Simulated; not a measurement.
# Calculations on NaCl

## 1. Relaxation

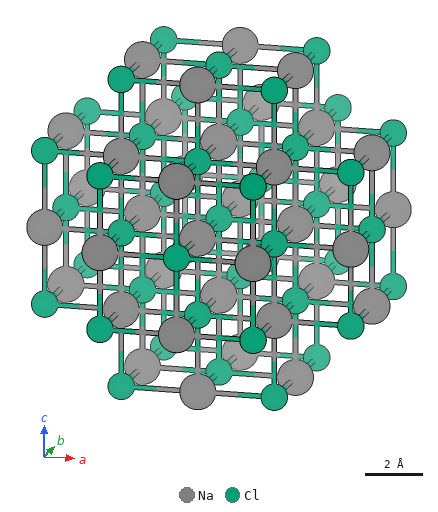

This is the input geometry for a relaxation of crystalline NaCl (set up in Fm-3m). The picture is a ball-and-stick view of the conventional cell (4 times the calculation's cell), seen slightly off an axis. Lengths and directions refer to the drawn axes.

Case: relaxed at 9 GPa.

Level of theory: DFT PBEsol, scalar-relativistic, plane waves, PAW.

Input
```yaml
crystal:
  lattice:
    - [0.0, 2.8007708028, 2.8007708028]
    - [2.8007708028, 0.0, 2.8007708028]
    - [2.8007708028, 2.8007708028, 0.0]
  atoms:
    - { symbol: Na, position: [0.0, 0.0, 0.0] }
    - { symbol: Cl, position: [0.5, 0.5, 0.5] }
basis:
  ecutwfc: 420
kpoints:
  mp_grid: { grid: [8, 8, 8] }
hamiltonian:
  xc: pbesol
scf:
  occupations: { method: fixed }
output:
  forces: true
  stress: true
  eigenvalues: true
relax:
  adjacent_minimum: "off"
  f_tol: 0.001
  max_steps: 60
  cell: { stress_tol: 0.02, p_target: 9.0 }
```

Launched with:
```bash
dft run input.yaml --threads 1 --pin off --max-ram 1228MiB --backend cpu --events-out ev --progress --plain --runs-dir out
```

### Where does the relaxation end?

The energy rises by 96.2 meV per atom in 4 accepted moves (5 points after the start). With the target pressure of 9 GPa, the enthalpy E + pV changes by −139 meV per atom. All forces vanish by symmetry, so only the cell relaxes. Pressure: 0.01 GPa at the start and 9.00 GPa at the end. At 1 point the geometry stayed and the basis and grid were re-selected for the new cell (energy shift of 0.2 meV per atom at most each time). No atom moves by more than 0.005 Å relative to the cell. Cell: a = b = c 5.602 → 5.221 Å (−6.8 %). Volume −19.0 %. Some distances before and after: Na1–Cl2 2.801 → 2.610 Å. The space group stays Fm-3m (No. 225).

After the run, drawn alike:

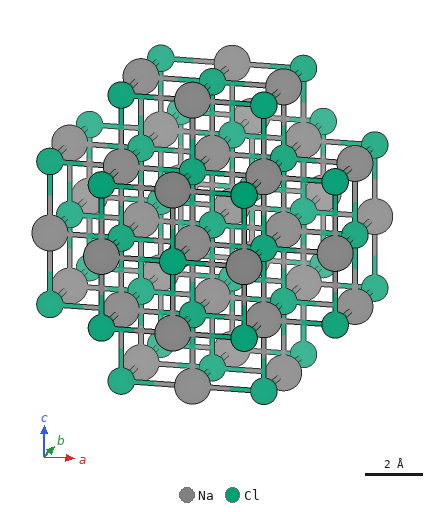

## 2. Relaxation

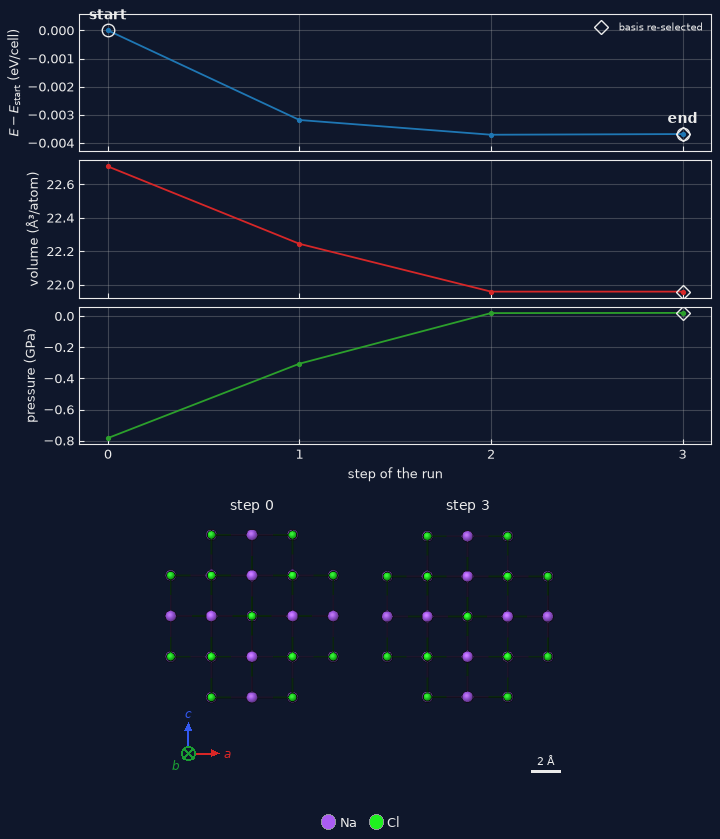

First and last geometry of a relaxation of crystalline NaCl (set up in Fm-3m), with the history of the run. Style: ball-and-stick. Shown: the conventional cell (4 times the calculation's cell), along the b axis. Lengths and directions refer to the drawn axes.

All numbers below come from DFT PBEsol, scalar-relativistic, plane waves, PAW. Settings: plane-wave cutoff 420 eV; k-point mesh 8 × 8 × 8; occupations gaussian; smearing width 0.02 eV; no spin polarisation; cell and atoms relaxed; force threshold 0.005 eV/Å; at most 80 steps.

Read the history and describe the run.

Answer. It converged. Over 2 accepted moves (3 points after the start) the energy falls by 3.7 meV per cell of the calculation. All forces vanish by symmetry, so only the cell relaxes. The pressure goes from −0.78 to 0.02 GPa. At 1 point the geometry stayed and the basis and grid were re-selected for the new cell (energy shift of less than 0.05 meV per cell of the calculation at most each time). The atoms keep their places relative to the cell (all moves are under 0.005 Å). Cell: a = b = c 5.663 → 5.601 Å (−1.1 %). Volume −3.3 %. Some distances before and after: Cl–Na 2.832 → 2.800 Å. The space group stays Fm-3m (No. 225). The run took about 7 core-seconds on a shared host.

| step | E − E(0), meV/atom | pressure, GPa | volume, Å³/atom | note |
| --- | --- | --- | --- | --- |
| 0 | 0.00 | -0.78 | 22.707 |  |
| 1 | -1.59 | -0.31 | 22.244 |  |
| 2 | -1.85 | 0.02 | 21.958 |  |
| 3 | -1.84 | 0.02 | 21.958 | same geometry, new basis |

## 3. Scan

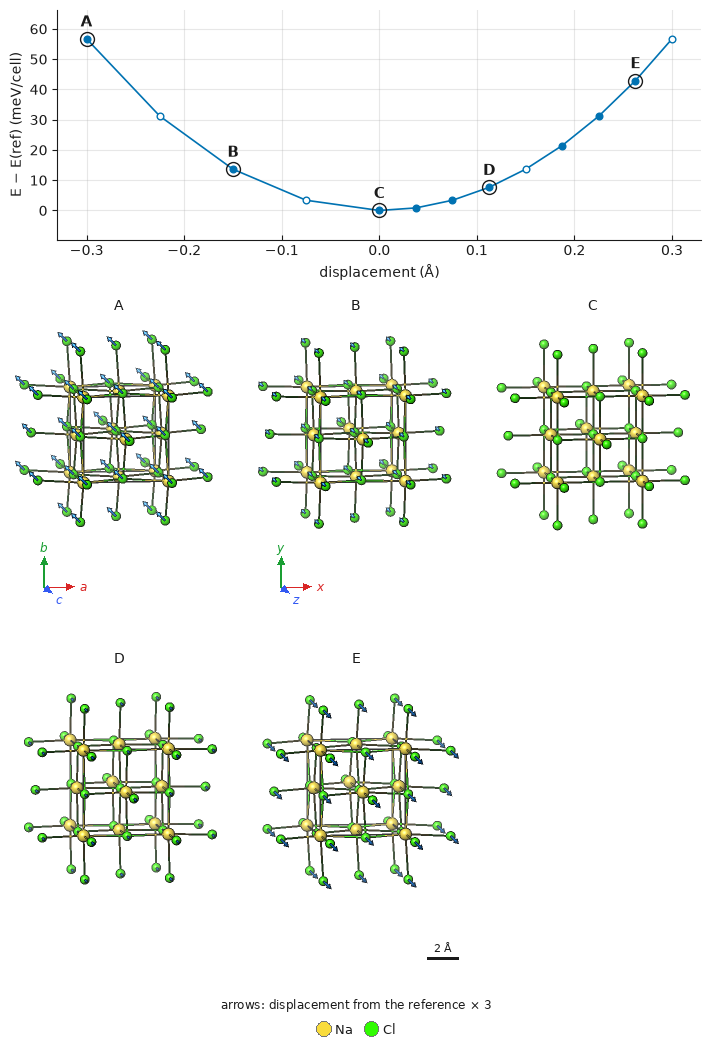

A crystal of NaCl (Fm-3m): the whole Cl sublattice is shifted rigidly, along Cartesian [1 -1 0], all else fixed. The lettered frames are marked on the plot. Hollow markers are points alike by symmetry, not computed again. A ball-and-stick model of the conventional cell (4 times the calculation's cell), seen along the c axis, with a slight tilt. Blue arrows: displacements from the reference. Lengths and directions refer to the drawn axes.

Level of theory: DFT PBEsol, scalar-relativistic, plane waves, PAW. (plane-wave cutoff 420 eV; k-point mesh 8 × 8 × 8; occupations gaussian; smearing width 0.05 eV; no spin polarisation). Energies (free energies at the smearing named) are counted from the cell as listed in its source, which wasn't relaxed.

Read off the main features of the energy profile.

Answer. Of the computed points the lowest is at the displacement 0.00 Å, 0.0 meV/cell. The curvature at zero is about 1.2 eV/Å² per cell. The well is symmetric. At the highest point the shortest interatomic distance is 2.63 Å, against 2.83 Å in the reference. The distortion takes the space group from Fm-3m to Imm2.
